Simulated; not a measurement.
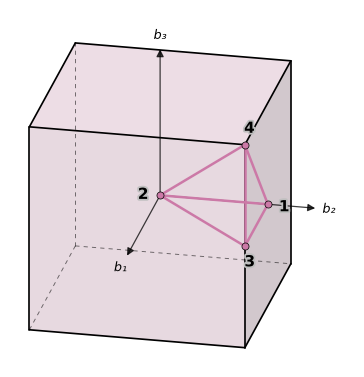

Crystal: CeIn3, the input geometry of an electronic-structure calculation (not necessarily at equilibrium). The first Brillouin zone of a simple cubic lattice (cP; extended symbol cP2) is drawn with its special points numbered. Symmetry computed with spglib at a tolerance of 0.002 Å; standard conventional cell.

a = 4.691 Å, b = 4.691 Å, c = 4.691 Å, α = 90.00°, β = 90.00°, γ = 90.00°.

Labels and path follow the convention of Hinuma et al. (2017), as computed by seekpath; the arrows show the directions of the reciprocal primitive vectors b₁, b₂, b₃, in which coordinates are given.

> Which special point is each number?

```csv
no.,label,coordinates
1,X,"(0, 1/2, 0)"
2,Γ,"(0, 0, 0)"
3,M,"(1/2, 1/2, 0)"
4,R,"(1/2, 1/2, 1/2)"
```

Timing: the run behind this (4 atoms in its input) took 16 s on 2 threads (processor not recorded). The program was a development build.
